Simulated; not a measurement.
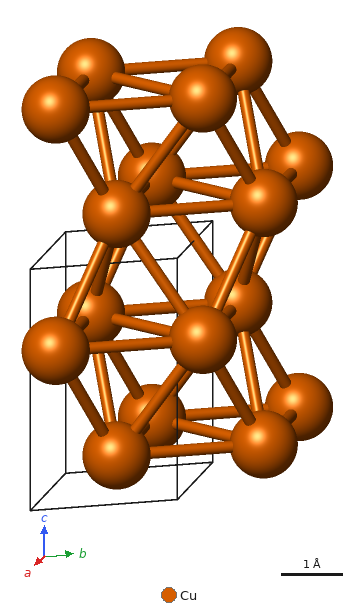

Reference structure: a symmetric starting cell of Cu. Style: ball-and-stick. Shown: the cell of the calculation, repeated 2 × 2 × 2 with one cell outlined, slightly off an axis.

Computed with DFT PBE, scalar-relativistic, plane waves, PAW. Settings: plane-wave cutoff 420 eV; k-point mesh 18 × 18 × 10; occupations gaussian; smearing width 0.1 eV; no spin polarisation.

Change: The cell is strained by −0.1 % along c and +1.4 % across it (volume +2.8 %), the atoms keeping their fractional coordinates. No relaxation follows. The starting cell wasn't computed here and needn't be at equilibrium, so the pressure needn't be due to the change alone.

**What does the calculation give for the changed structure?**

The pressure is 2.7 GPa (not all of it need come from the change, since the unchanged cell can be under pressure at this level too). The principal stresses (compression positive) are 5.2 GPa along c and 1.5 GPa across it. All forces vanish by symmetry. Among the bonded contacts that change: Cu–Cu 2.529 → 2.535 to 2.571 Å. The space group stays P6_3/mmc (No. 194).

The changed structure in the same view:

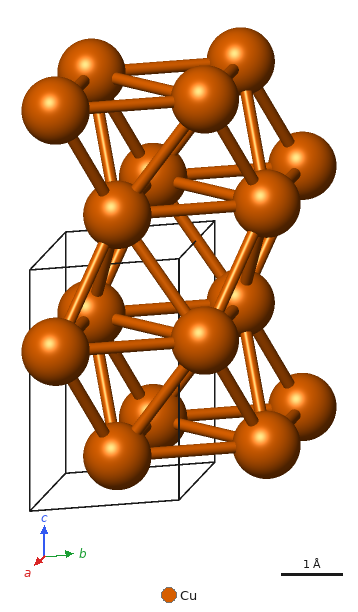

The PBE single point behind this (2 atoms in its input) took 6.1 s of wall time on one thread (processor not recorded). The program was a development build.
